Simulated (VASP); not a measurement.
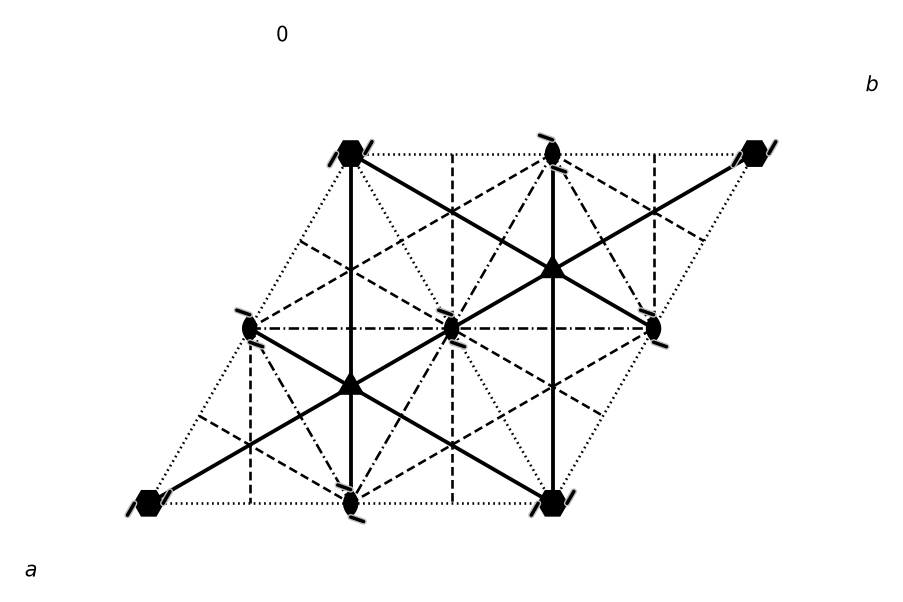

Symmetry elements of a space group, projected down c, computed from the operations of a computed or model structure of composition GaP.

Graphical symbols as in the International Tables (origin upper left, heights as fractions; handed screw axes are marked by their printed symbols).

Give the Hermann–Mauguin symbol and number.

P6_3mc (No. 186); primitive hexagonal, point group 6mm, 12 general positions a cell.

List the elements shown.

6₃ axes along c at (0, 0); 3 axes along c at (1/3, 2/3), (2/3, 1/3); 2₁ axes along c at (0, 1/2), (1/2, 0), (1/2, 1/2); mirror planes holding c and [1 2 0] or [2 1 0] or [−1 1 0]; in-plane glide planes holding c and [1 2 0] or [2 1 0] or [−1 1 0]; c glide planes normal to a*, at x = 0; n glide planes normal to a*, at x = 1/2; c glide planes normal to b*, at y = 0; n glide planes normal to b*, at y = 1/2; c glide planes holding c and [1 1 0]; diagonal glide planes holding c and [1 1 0]. Heights repeat every half period; positions are (a, b) fractions, modulo 1.

Write the general positions (in any order).

x, y, z; x−y, x, z+1/2; −y, x−y, z; −x, −y, z+1/2; −x+y, −x, z; y, −x+y, z+1/2; y, x, z+1/2; x, x−y, z; x−y, −y, z+1/2; −y, −x, z; −x, −x+y, z+1/2; −x+y, y, z

The AM05 cell relaxation behind this (4 atoms in its input) needed 2.4 min of wall time on one MPI rank of Intel Xeon Platinum 8488C (Sapphire Rapids). Command: `mpirun -np 1 vasp_std > vasp.out`. The host was shared with other jobs, which can slow a run.
